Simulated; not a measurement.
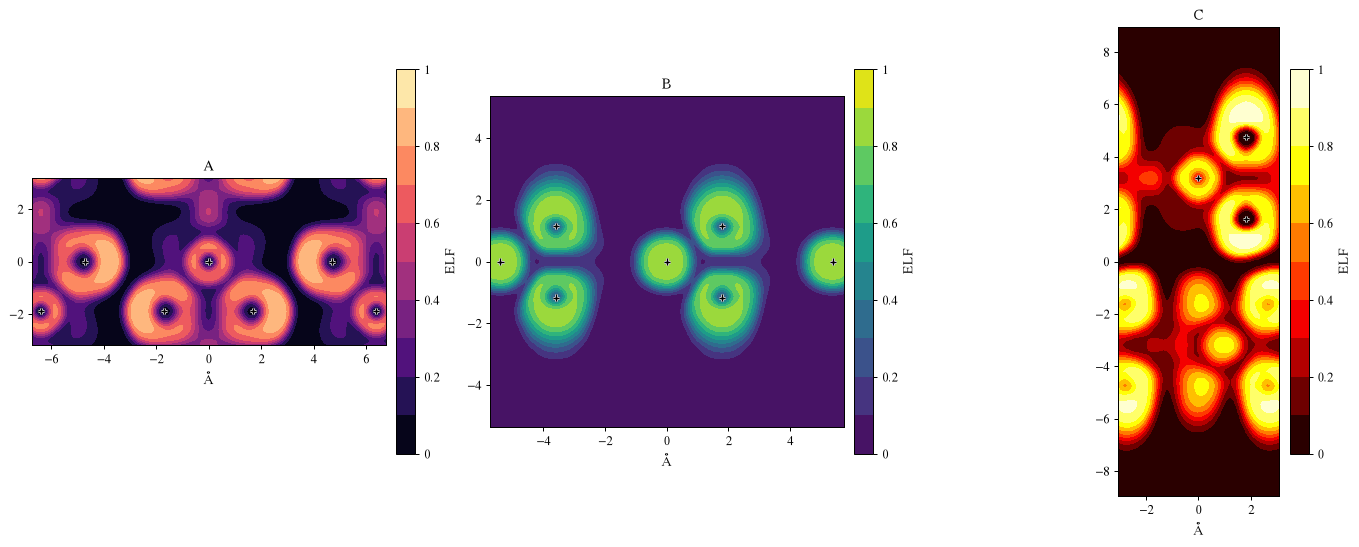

The ELF of 3 systems, each on a plane through atoms (crosses mark nuclei in the plane).

All numbers below come from DFT PBE+D3(BJ), scalar-relativistic, plane waves, PAW.

System 1: MoS2 (slab), the (110) plane of the calculation cell, a cut from vacuum to vacuum. Computed without spin polarisation; PAW files of the earlier set (soft_1).

```xyz
6
Lattice="3.1540 0.0000 0.0000 -1.5770 2.7315 0.0000 0.0000 0.0000 23.7698" Properties=species:S:1:pos:R:3 pbc="T T T"
Mo    0.0000    0.0000    6.0675
S     0.0000    1.8210    7.6349
S     0.0000    1.8210    4.5001
Mo   -0.5257    0.9105   12.4423
S     1.0513    0.0000   14.0099
S     1.0513    0.0000   10.8749
```

System 2: WSe2, the (110) plane of the conventional cell. Space group P6₃/mmc; a cell that goes back to a database of computed crystals (as listed there, or changed since), not necessarily the ambient phase; PAW files of the earlier set (soft_1).

```yaml
crystal:
  lattice:
    - [3.27913, 0.00000, 0.00000]
    - [-1.63956, 2.83981, 0.00000]
    - [0.00000, 0.00000, 12.79134]
  atoms:
    - { symbol: W, position: [0.66667, 0.33333, 0.24998] }
    - { symbol: W, position: [0.33333, 0.66667, 0.75002] }
    - { symbol: Se, position: [0.33333, 0.66667, 0.38165] }
    - { symbol: Se, position: [0.66667, 0.33333, 0.88168] }
    - { symbol: Se, position: [0.33333, 0.66667, 0.11832] }
    - { symbol: Se, position: [0.66667, 0.33333, 0.61835] }
```

System 3: HfO2 (slab), the (110) plane of the calculation cell, a cut from vacuum to vacuum. PAW files of the earlier set (soft_1).

```
CELL_PARAMETERS angstrom
3.10911 0.00000 0.00000
-1.55455 2.69257 0.00000
0.00000 0.00000 32.00000
ATOMIC_POSITIONS crystal
Hf 0.00000 0.00000 0.50000
O 0.33333 0.66667 0.53643
O 0.33333 0.66667 0.46357
```

**Which map belongs to which system?**

Panel A is system 2, WSe2: the plane holds W and Se. W–Se (2.53 Å): the ELF is about 0.55 at the midpoint. Panel B is system 3, HfO2: the plane holds Hf and O. Hf–O (2.14 Å): the ELF peaks at about 0.80 in the valence shell of O, 0.6 Å from its nucleus, and drops to about 0.20 between the two atoms: no localised pair shows between them. Panel C is system 1, MoS2: the plane holds Mo and S. Mo–S (2.40 Å): the ELF peaks at about 0.85 in the valence shell of S, 0.8 Å from its nucleus, and is about 0.45 at the midpoint.

Wall time of the runs: PBE+D3(BJ) single point (6 atoms), 44 s; PBE+D3(BJ) cell relaxation (2 runs, 3 to 6 atoms), 37 s to 13 min each. They ran on one thread of various Arm Neoverse and Intel Xeon processors. Launch command: `dft run input.yaml --threads 1 --pin off --max-ram 3072MiB --backend cpu --events-out ev --progress --plain --runs-dir out`. Each time covers all that its run computed. The hosts were shared, so the times are rough. The program was a development build.
